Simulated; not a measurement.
```
CELL_PARAMETERS angstrom
3.01094 0.00000 0.00000
-1.50547 2.60755 0.00000
0.00000 0.00000 7.31978
ATOMIC_POSITIONS crystal
Co 0.00000 0.00000 0.00000
Co 0.66667 0.33333 0.33333
Co 0.33333 0.66667 0.66667
O 0.33333 0.66667 0.16667
O 0.00000 0.00000 0.50000
O 0.66667 0.33333 0.83333
```

Space group R-3m; a cell that goes back to a database of computed crystals (as listed there, or changed since), not necessarily the ambient phase; spin-polarised.

Theory: Kohn-Sham DFT of a periodic cell, PBE, built-in PAW.

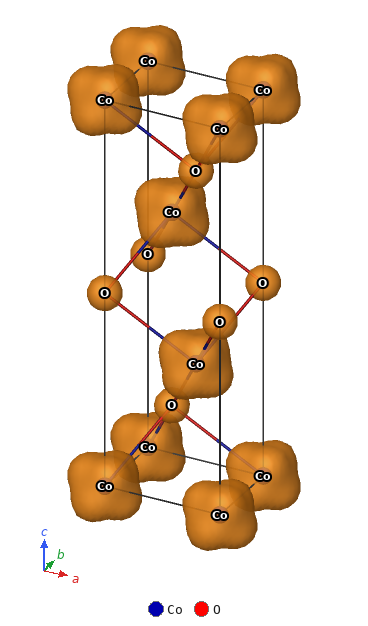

CoO. Isosurfaces of the spin density at +0.4 (orange) and −0.4 e/Å³ (purple), seen slightly off an axis. Sticks mark near contacts.

Question: Where is the spin, and how is it ordered?

Answer: The largest spin moments sit on Co: +2.5 μB (×3) in one cell of 6 atoms, with smaller moments on other sites: O (up to +0.33 μB): parallel moments (a ferromagnetic arrangement) in this solution. The cell of the calculation (2 atoms) carries 3.0 μB of net spin moment. Only one sign reaches the isovalue.

Cost: the PBE single point behind this (2 atoms in its input) took 21 s on 2 threads of Arm Neoverse V1, with a peak memory of 0.36 GiB. Command: `dft run input.yaml --threads 2 --pin off --max-ram 5632MiB --backend cpu --events-out ev --progress --plain --runs-dir out`. The host was shared, so the time is rough. The program was a development build.
